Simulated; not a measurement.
# Al₁₈Ga: single-point calculation (part 1 of 3)

The run: single-point calculation of Al₁₈Ga (slab, 19 atoms in the cell). Method and program: DFT PBE, scalar-relativistic, plane waves, PAW, PAW set soft_1, spin-polarised.

The structure derives from a Materials Project entry. Figures and captions count atoms from 1; the log counts them from 0 in places.

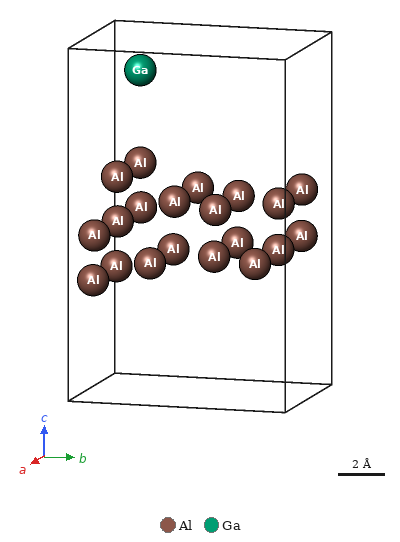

The input geometry (spheres-only view of the cell of the calculation, with the vacuum cut short, seen slightly off an axis). An atom can appear more than once, as a periodic image.

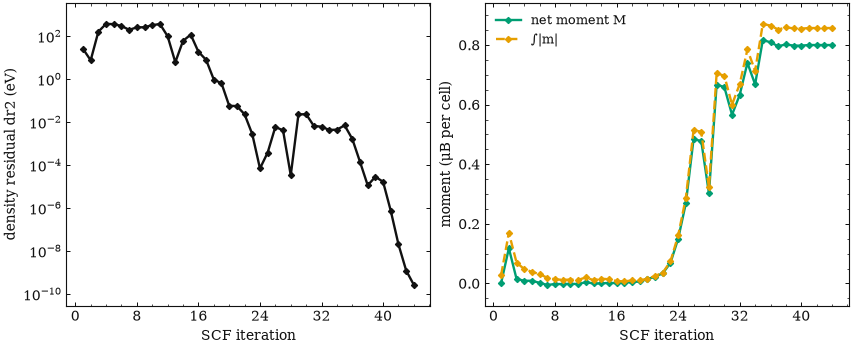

Convergence of the self-consistent field: density residual dr2 and magnetic moment against the SCF iteration. The residual falls unevenly and jumps up by a factor of two or more 7 times on the way down. The net moment goes from 0.0 to 0.8 μB per cell.

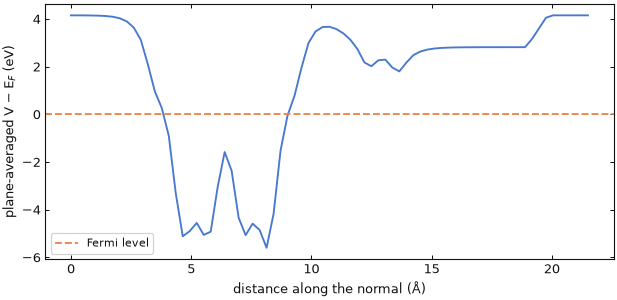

Plane average of the electrostatic potential energy of an electron across the cell, from the Fermi level. The vacuum level lies 2.82 eV above the Fermi level on the upper side and 4.15 eV on the lower.

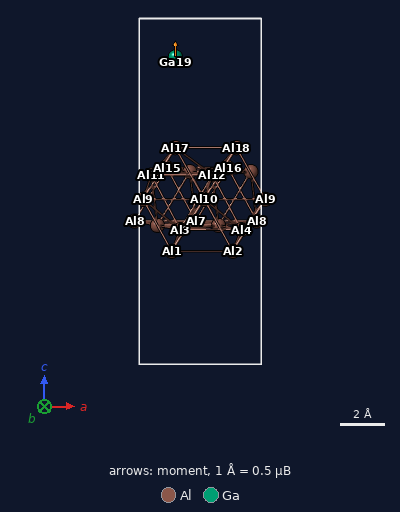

Magnetic moments of the sites as orange arrows (ball-and-stick view of the cell of the calculation, with the vacuum cut short, along the b axis; atoms are numbered from 1 in the order of the input); small moments hardly show. The run is collinear, so the axis drawn is arbitrary. Site moments: Ga19 (0.39 μB). They are counted near the atoms and needn't add up to the moment of the cell.

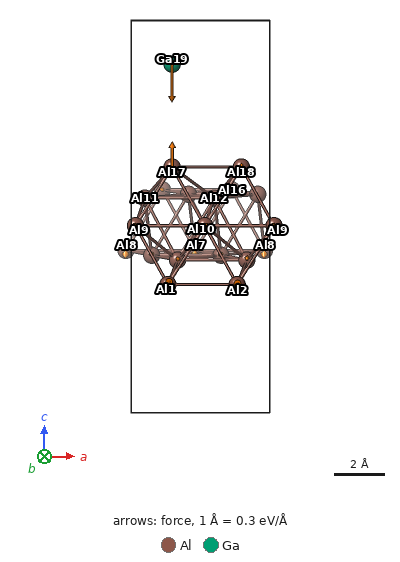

Forces on the atoms as orange arrows (ball-and-stick view of the cell of the calculation, with the vacuum cut short, along the b axis; atoms are numbered from 1 in the order of the input); the smallest are left out. The largest act on Ga19 (0.47 eV/Å); Al17 (0.32 eV/Å); Al1 (0.18 eV/Å); Al2 (0.16 eV/Å), among others. The geometry is not a stationary point of this energy.

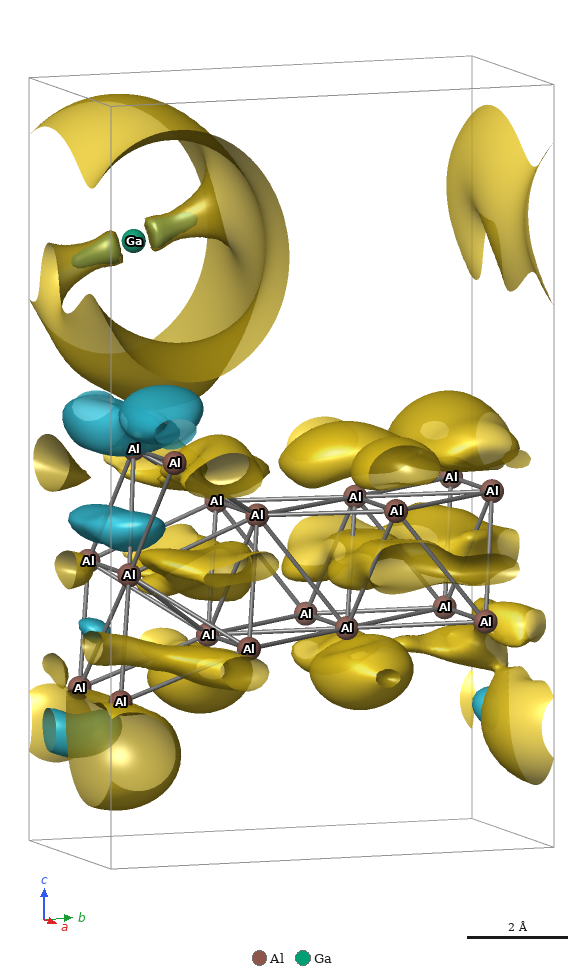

Isosurfaces of the magnetisation density (up minus down) at +0.0008 (yellow) and −0.0008 e/Å³ (cyan), seen slightly off an axis. Sticks mark near contacts. The spin density sits on Ga: +0.4 μB in one cell of 19 atoms. The cell of the calculation (19 atoms) carries 0.8 μB net. Core electrons are frozen (PAW), so the fields are smoothed inside the atomic spheres.

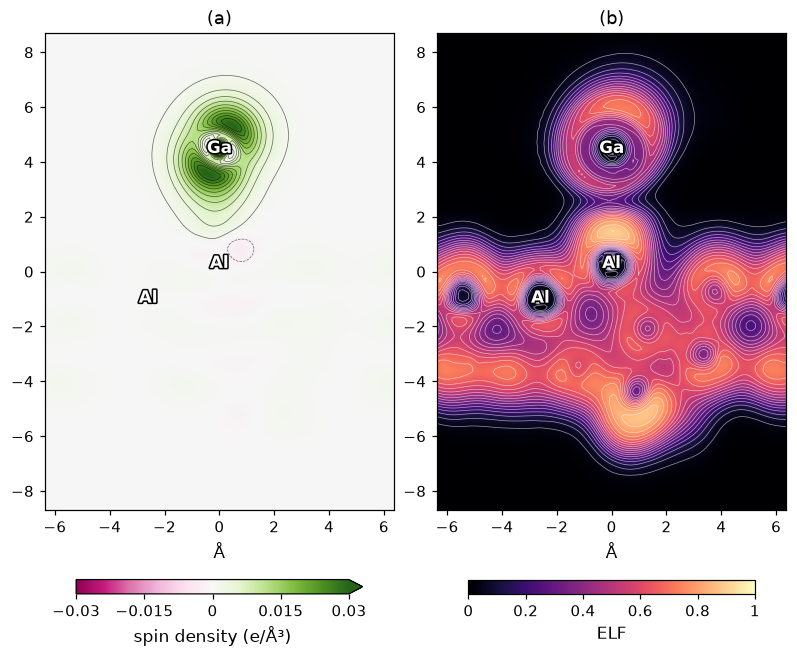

(a) magnetisation density (up minus down); (b) ELF on the (110) plane of the calculation cell, a cut from vacuum to vacuum. The strong features right at Ga lie inside the PAW spheres (semicore, d or f shells) and say nothing about bonding. The spin density sits on Ga: +0.4 μB in one cell of 19 atoms. The cell of the calculation (19 atoms) carries 0.8 μB net.

The input and output of the run follow.

The input:
```yaml
crystal:
  lattice:
    - [5.707086311, 0.0, 0.0]
    - [-1.4267715777, 9.7014842372, 0.0]
    - [0.0, 0.0, 21.7903703877]
  atoms:
    - { symbol: Al, position: [0.2662216041, 0.0648864163, 0.1835673249] }
    - { symbol: Al, position: [0.7662216041, 0.0648864163, 0.1835673249] }
    - { symbol: Al, position: [0.3354806058, 0.3419224231, 0.2292626115] }
    - { symbol: Al, position: [0.8354806058, 0.3419224231, 0.2292626115] }
    - { symbol: Al, position: [0.1493324061, 0.5973296244, 0.2384016687] }
    - { symbol: Al, position: [0.6493324061, 0.5973296244, 0.2384016687] }
    - { symbol: Al, position: [0.4631842064, 0.8527368258, 0.2475407261] }
    - { symbol: Al, position: [0.9631842064, 0.8527368258, 0.2475407261] }
    - { symbol: Al, position: [0.0319772075, 0.1277109158, 0.293713881] }
    - { symbol: Al, position: [0.5319772075, 0.1277109158, 0.293713881] }
    - { symbol: Al, position: [0.0997917578, 0.4042231245, 0.3452563316] }
    - { symbol: Al, position: [0.5997917578, 0.4042231245, 0.3452563316] }
    - { symbol: Al, position: [0.4144000538, 0.6596656467, 0.3524469378] }
    - { symbol: Al, position: [0.9144000538, 0.6596656467, 0.3524469378] }
    - { symbol: Al, position: [0.226307693, 0.9110819227, 0.3607551943] }
    - { symbol: Al, position: [0.726307693, 0.9110819227, 0.3607551943] }
    - { symbol: Al, position: [0.2962427187, 0.1814071959, 0.4034061942] }
    - { symbol: Al, position: [0.7962427187, 0.1814071959, 0.4034061942] }
    - { symbol: Ga, position: [0.2962427187, 0.1814071959, 0.595692967], spin: 1.0 }
basis:
  ecutwfc: 420
kpoints:
  mp_grid: { grid: [5, 3, 1] }
hamiltonian:
  xc: pbe
  pseudopotentials: { kind: paw, paw: { folder: soft_1 } }
scf:
  occupations: { method: gaussian, width: 0.1 }
output:
  forces: true
  eigenvalues: true
  populations: true
  write_density: true
  write_potential: true
  elf: true
  volumetric_format: npy
magnetization:
  spin_polarized: true
efield:
  axis: 3
  dipole_correction: true
  ramp_width: 0.04
```

Command:
```bash
dft run input.yaml --threads 1 --pin off --max-ram 3072MiB --backend cpu --events-out ev --progress --plain --runs-dir out
```

What the program printed:
```
Engine: dft, x86_64-unknown-linux-gnu
Pseudopotentials: kind: paw
Pseudopotential: Al, paw, valence charge 3, recommended cutoff 420 eV (normal), [file]
Pseudopotential: Ga, paw, valence charge 13, recommended cutoff 420 eV (normal), [file]
Functional definition: PBE
  parameter kappa = 0.804
  parameter beta = 0.06672455060314922
  exchange = pbe_x(kappa = kappa, mu = beta*pi^2/3)
  correlation = pbe_c(beta = beta)
Crystal: 19 atoms, lattice volume = 1206.472 Å³
Basis set: ecut = 420 eV, 23617 PW (Γ), exchange–correlation on 80×144×300 points (8 copies of the dense FFT grid, shifted against one another)
Bands: 53, of which v1, the nominal top of the filled ones, is band 34 counted from 1 (33 counted from 0)
Symmetry: 1 space group operations
k-points: 8 of 15 (time reversal used)
Non-local potential: Al, projectors of the file, l = 0: 2, l = 1: 2, l = 2: 1
Non-local potential: Ga, projectors of the file, l = 0: 2, l = 1: 2, l = 2: 3, l = 3: 1
PAW form: soft (Blöchl's): semilocal exchange-correlation on the pseudo side does not see the compensation charge
PAW one-centre angular grid: Al, 110 points (default); XC on 64 Gauss nodes
PAW one-centre angular grid: Ga, 590 points (default); XC on 64 Gauss nodes
Starting moments: Σ|m| = 1 μB on 1 of 19 sites
Initial wavefunctions: pseudopotential atomic-orbital guess
Functional: x = pbe(κ = 0.804, μ = 0.2195149727645171), c = pbe(β = 0.06672455060314922)
```

Run time: the PBE single point behind this (19 atoms in its input) took 3.1 min on one thread of AMD EPYC 9R45 (Zen 5), with a peak memory of 1.7 GiB. The host was shared with other jobs. The program was a development build.
